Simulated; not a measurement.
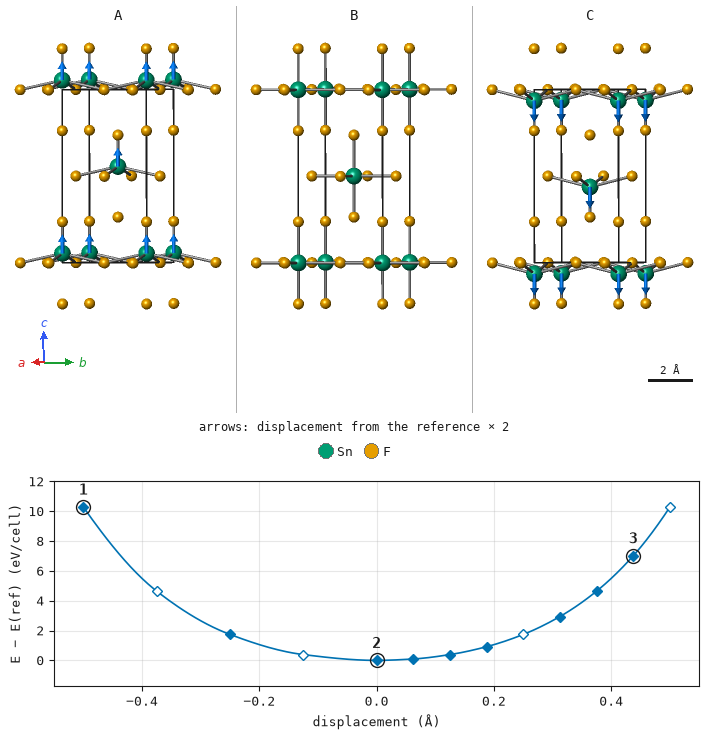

Crystalline SnF$_{4}$ (I4/mmm): the whole Sn sublattice is shifted rigidly, towards the nearest copy of atom 2 (F) at 1.879 Å, all else fixed. The frames are shuffled; the numbered points of the plot belong to them. Hollow markers are points alike by symmetry, not computed again. Style: ball-and-stick. Shown: the conventional cell (2 times the calculation's cell), along the a axis, with a slight tilt. Blue arrows: displacements from the reference. Lengths and directions refer to the drawn axes.

Method: DFT r2SCAN, scalar-relativistic, plane waves, PAW. Settings: plane-wave cutoff 500 eV; k-point mesh 8 × 8 × 8; occupations gaussian; smearing width 0.05 eV; no spin polarisation. Energies (free energies at the smearing named) are counted from the cell as listed in its source, which wasn't relaxed.

> Match the frames to the points.

Point 1 is frame C (the displacement −0.50 Å, 10.29 eV/cell); 2 is frame B (the displacement 0.00 Å, 0.00 eV/cell); 3 is frame A (the displacement 0.4375 Å, 7.02 eV/cell). Of the computed points the lowest is at the displacement 0.00 Å, 0.00 eV/cell. The end points stand at 10.29 eV/cell (−0.50 Å) and 10.29 eV/cell (0.50 Å). A fit over the points gives a curvature at zero of about 50 eV/Å² per cell. The well is symmetric. At the highest point the shortest interatomic distance is 1.38 Å, against 1.88 Å in the reference. The distortion takes the space group from I4/mmm to I4mm.

Time and hardware: 9 of the runs behind this (r2SCAN single point; inputs of 5 atoms) needed 22 to 31 s of wall time each (median 28 s), on one thread of Arm Neoverse V1. Launch command: `dft run input.yaml --threads 1 --pin off --max-ram 2560MiB --backend cpu --events-out ev --progress --plain --runs-dir out`. The hosts were shared, so the times are rough. The program was a development build.
